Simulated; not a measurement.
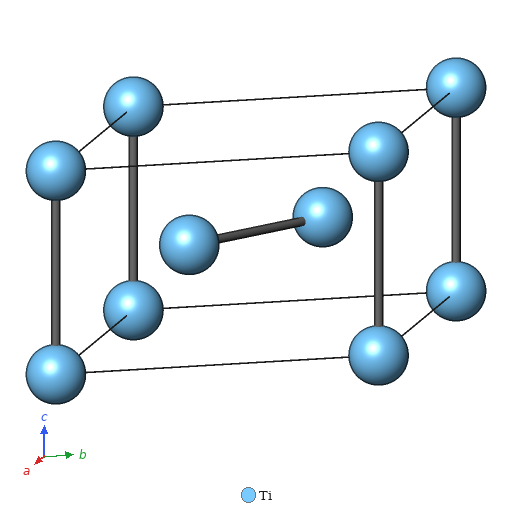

System: Ti, space group P6/mmm (No. 191). The picture shows the conventional cell.

Structure:
```yaml
crystal:
  lattice:
    - [4.62116, 0.00000, 0.00000]
    - [-2.31058, 4.00204, 0.00000]
    - [0.00000, 0.00000, 2.84693]
  atoms:
    - { symbol: Ti, position: [0.00000, 0.00000, 0.00000] }
    - { symbol: Ti, position: [0.33333, 0.66667, 0.50000] }
    - { symbol: Ti, position: [0.66667, 0.33333, 0.50000] }
```

Method: harmonic phonon frequencies at the zone centre with atoms at rest in the given cell, without the long-range term of polar modes, the three translations left out, imaginary frequencies are negative; plane waves with PAW datasets, Γ-centred k mesh. Level: PBE, no spin polarisation.

wave cutoff 420 eV; k mesh 12×12×14; occupations Fermi–Dirac; smearing width 0.15 eV; volume relative to the relaxed cell 1.02; phonon method linear response.

Describe the result: the zone-centre optical phonon frequencies (the three acoustic modes are left out).

No frequency is imaginary, so the structure is stable to these displacements (zone-boundary modes weren't tested here). The highest mode lies at 207.0 cm⁻¹. The optical modes lie at 116.8, 150.8 (×2), 181.4 (×2), 207.0 cm⁻¹.

| frequency (cm⁻¹) |
| --- |
| 116.8 |
| 150.8 |
| 150.8 |
| 181.4 |
| 181.4 |
| 207.0 |

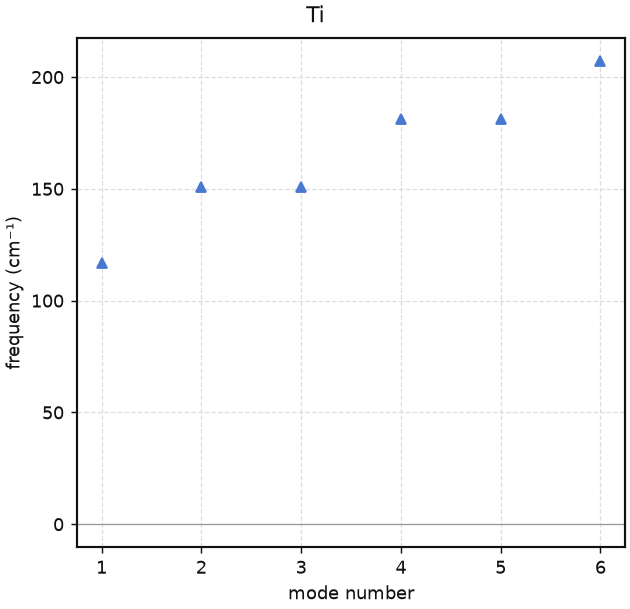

Limits of the calculation: bands taken in; metal sensitive to the k mesh.

Run time: the PBE phonon run behind this took 1.7 min of wall time on one thread of Intel Xeon 6975P-C (Granite Rapids), with a peak memory of 1.7 GiB. The command was `dft run input.yaml --threads 1 --pin off --max-ram 3072MiB --backend cpu --events-out ev --progress --plain --runs-dir out`. The host was shared with other jobs. The program was a development build.
